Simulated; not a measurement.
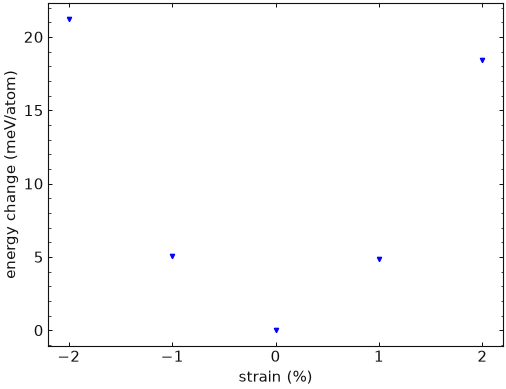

The figure shows the energy change against strain.

Calculation: energy, stress and cell of a relaxed crystal along a series of strains, atoms and what the cell freedom names relaxed within the symmetry; stress is positive in compression; plane waves with PAW datasets, Γ-centred k mesh; energies extrapolated to zero smearing. Level: r2SCAN, no spin polarisation.

For which of these solids was it computed?
A. Rh, P6_3/mmc (No. 194), 13.7 Å³/atom, strain kind biaxial ab
B. SiNi₂, P6_3/mmc (No. 194), 10.6 Å³/atom, strain kind isotropic
C. Al₃GaN₄, Pm (No. 6), 10.6 Å³/atom, strain kind clamped c

A, Rh: energy change from 0.00 meV/atom to 21.25 meV/atom. The others give: Al₃GaN₄, energy change from 0.00 meV/atom to 12.16 meV/atom; SiNi₂, energy change from 0 meV/atom to 308 meV/atom.

For SiNi₂, limits of the calculation: far from the equilibrium volume; no spin polarisation, a magnetic state may lie lower.

Run times: 17 timed runs behind this (inputs of 4 to 8 atoms) took 8.6 s to 3.8 min of wall time each (median 56 s), on 1 to 2 threads of various Arm Neoverse and Intel Xeon processors. The hosts were shared, so the times are rough. The program was a development build.
